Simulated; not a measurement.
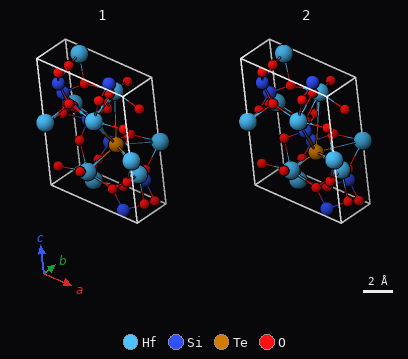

Two geometries of a defect cell of composition Hf6Si6TeO23, drawn at one scale. One is the start of a relaxation, the other its converged end. The picture is a ball-and-stick view of the cell of the calculation (origin shifted), seen slightly off an axis.

All numbers below come from DFT PBE, scalar-relativistic, plane waves, PAW. (plane-wave cutoff 420 eV; k-point mesh 2 × 2 × 2; occupations gaussian; smearing width 0.02 eV; no spin polarisation; atoms relaxed in a fixed cell; force threshold 0.03 eV/Å; at most 40 steps)

> Which one is relaxed?

Structure 1 is the relaxed one. After 18 accepted moves (19 points after the start) the energy has fallen by 15.492 eV per cell of the calculation. Largest force component: 36 eV/Å at the start, 0.023 eV/Å at the end. 1 step only repeated the SCF at the same geometry. A Si atom moves most: 1.22 Å roughly along [−3 0 1]. Largest moves by element: Si 1.22 Å, Te 0.64 Å, O 0.58 Å, Hf 0.33 Å. The cell doesn't change. Near-neighbour distances that change, for instance: O–Si 3.565 → 1.982 Å, Si–Si 3.647 → 2.561 Å, Si–Te 1.638 → 2.622 Å, Si–Te 3.336 → 2.621 Å. New near contacts form: O–Si (3.56 → 1.98 Å), Si–Si (3.65 → 2.56 Å), Si–Te (3.34 → 2.62 Å). Among the angles between lasting bonds that change: Hf–O–Si 99.1° → 142.7°, Hf–O–Si 149.5° → 107.5°, Te–Si–O 116.2° → 75.7°.

Limits of the set-up: the periodic images lie only 6.6 Å apart, so the values are limited by the cell's size.

The PBE relaxation behind this (36 atoms in its input) took 2.4 min of wall time on 8 threads of Arm Neoverse V1, with a peak memory of 2.3 GiB. The command was `dft run input.yaml --threads 8 --pin off --max-ram 16384MiB --backend cpu --events-out ev --progress --plain --runs-dir out`. The host was shared with other jobs. The program was a development build.
